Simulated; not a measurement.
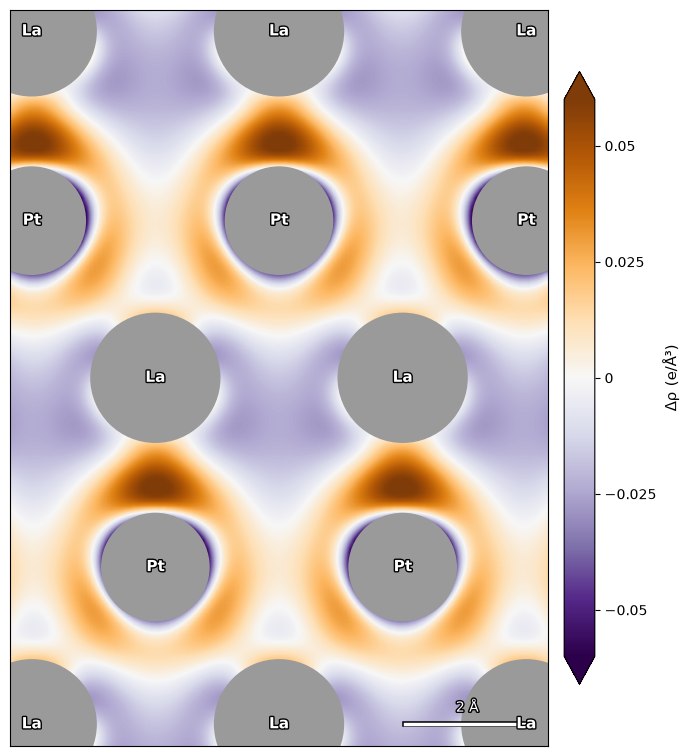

The picture shows: LaPt. Density of the crystal less the sum of free-atom densities: a map on the (001) plane of the conventional cell, with grey discs over the atomic cores. Cores are masked to 1.0 Å (La) and 0.9 Å (Pt).

Space group Cmcm. The cell comes from a database of computed structures, not from a measurement.

Theory: DFT PBE, scalar-relativistic, plane waves, PAW.

In a PAW calculation such maps are meaningful between the atoms, not at the nuclei.

Q: Describe the bonding charge.

A: La–Pt (3.05 Å): Δρ is +0.05 e/Å³ at the midpoint.
Pt–Pt (3.05 Å): Δρ is +0.03 e/Å³ at the midpoint (this contact isn't in the plane drawn).
Over the whole cell, outside the masked cores, the largest gain, 0.06 e/Å³, lies 1.3 Å from a platinum nucleus and 1.8 Å from a lanthanum one, and the largest loss lies at the edge of the masked core of Pt.
The rearranged charge, half the integral of |Δρ|, is about 0.26 e an atom.
Bader charges: La +1.43 and Pt −1.43 e. Among metals such charges hang on how the charge between the atoms is shared out.

Q: Does the calculation give a gap?

A: It is metallic at this level of theory.

The run took 50 s on 1 thread of Intel(R) Xeon(R) Platinum 8488C (Sapphire Rapids) (shared host), peak memory 0.7 GiB.
